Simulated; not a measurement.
Cell and atoms:

```yaml
crystal:
  lattice:
    - [2.50768, 0.00000, 0.00000]
    - [0.00000, 6.67896, 0.00000]
    - [0.00000, 0.00000, 4.33766]
  atoms:
    - { symbol: B, position: [0.50000, 0.00000, 0.50011] }
    - { symbol: N, position: [0.50000, 0.00000, 0.16659] }
    - { symbol: B, position: [0.50000, 0.50000, 0.00011] }
    - { symbol: N, position: [0.50000, 0.50000, 0.66659] }
    - { symbol: B, position: [0.00000, 0.00000, 0.00011] }
    - { symbol: N, position: [0.00000, 0.00000, 0.66659] }
    - { symbol: B, position: [0.00000, 0.50000, 0.50011] }
    - { symbol: N, position: [0.00000, 0.50000, 0.16659] }
```

**Give a crystallographic description of this input.**

Composition: BN. The lattice is face-centred orthorhombic and the space group Fmm2 (No. 42). Atoms per cell: 8 (4 B, 4 N). The polyhedra are BN3 triangles; they share corners. B is coordinated by three N in a trigonal planar arrangement at 1.45 Å. Around each N lie three B in a trigonal planar arrangement at 1.45 Å. The contacts within bonding distance build BN layers parallel to (010).

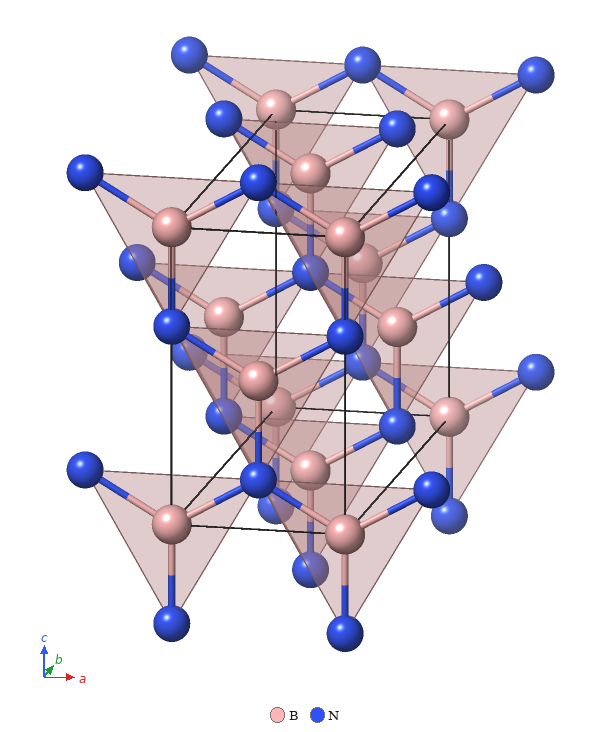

The crystal in a polyhedral representation, seen slightly off an axis. The edges of the conventional unit cell are marked. A few atoms beyond the faces are included. Colours: boron pink, nitrogen blue.

It derives from a structure listed in the Materials Project. Earlier steps of the study, as a rule a relaxation of our own, may have changed the cell and positions, so they can lie some per cent off the listed ones. It was run through an electronic-structure code as a DFT input.

Run time: a run of the PBE+D3(BJ) phonon calculation behind this took 35 s on 4 threads of Arm Neoverse V1, with a peak memory of 0.72 GiB. Command: `dft run input.yaml --threads 4 --pin off --max-ram 6144MiB --backend cpu --events-out ev --progress --plain --runs-dir out`. The host was shared, and the program was a development build.
